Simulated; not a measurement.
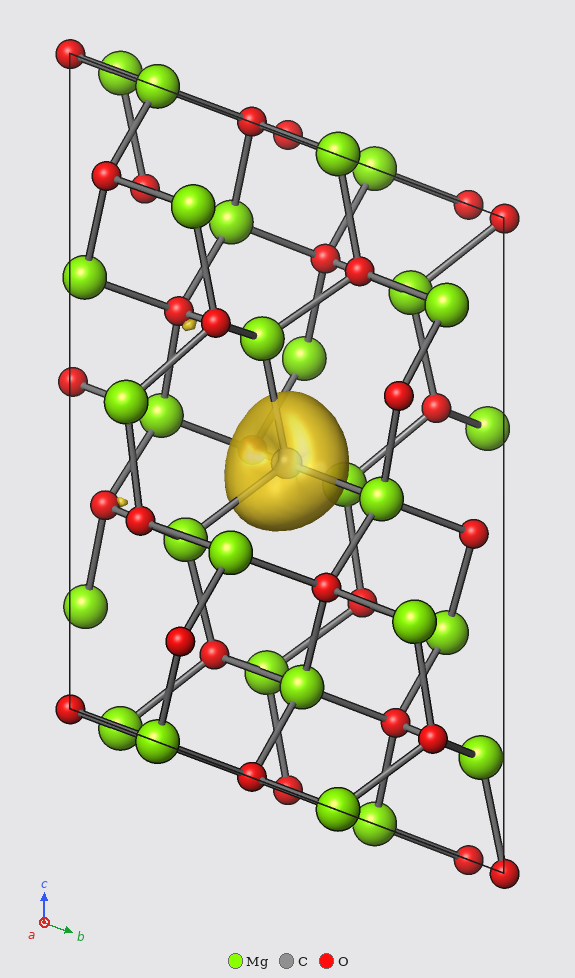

The picture shows: C on an oxygen site in MgO (48-site supercell, relaxed). Density of the Kohn–Sham states between +0.25 and +0.50 eV from the Fermi level (set midway between the highest filled and lowest empty level), scaled to one electron: yellow surface at 0.05 1/Å³, in the supercell (defect at the centre) seen along the a axis.

Host space group P6_3mc; k mesh 2×2×2, Gaussian smearing of 0.05 eV; spin-polarised. The host cell comes from a database of computed structures, not from a measurement. Periodic copies of the defect are only 7.6 Å apart, so its states may overlap. The defect started at one place with small seeded moments; other sites and spin states weren't tried.

The calculation used DFT PBE, scalar-relativistic, plane waves, PAW.

Core electrons are frozen (PAW), so the fields are smoothed inside the atomic spheres.

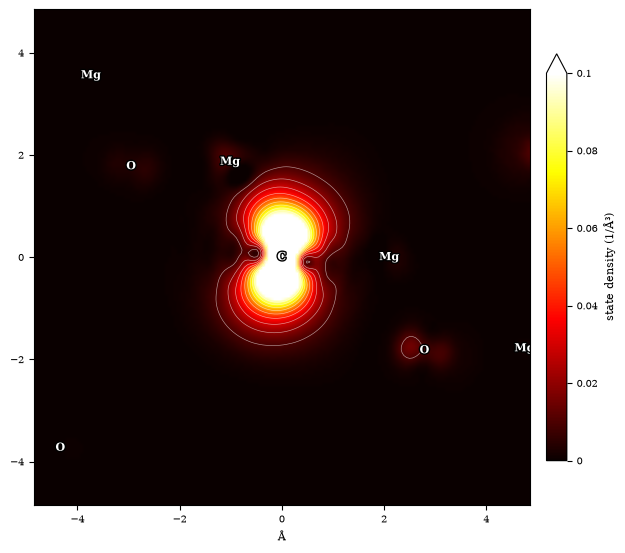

Also shown: a map on a plane through the defect site (centre) and two of its neighbours; periodic copies of the defect may show near the edges.

Is this a localised defect state, and where does it sit?

Answer. The summed density of these states is localised: over 95 % of it stands above the even share that like atoms far from the site hold, and about 75 % lies on the five atoms within 2.2 Å of the site, out of 48. The largest shares are on the C atom at the site (70 %).
Shares are sums over atomic cells sized by the Bader volumes.
Projected on a minimal set of atomic orbitals, a measure other than the cells, its character is C 2p (80 %) and O 2p (15 %).
The window holds 2 spin-orbitals, empty, all of one spin.
The perfect supercell's gap on this k mesh is 3.5 eV (semilocal functionals narrow gaps, and a coarse mesh can miss the band edges).

Timing: 4 timed runs behind this (inputs of 48 atoms) took 7 s to 3.5 min of wall time each, on 4 threads of Arm Neoverse V2. Launch command: `dft run input.yaml --threads 4 --pin off --max-ram 10240MiB --backend cpu --events-out ev --progress --plain --runs-dir out`. The machines were shared, and the program was a development build.
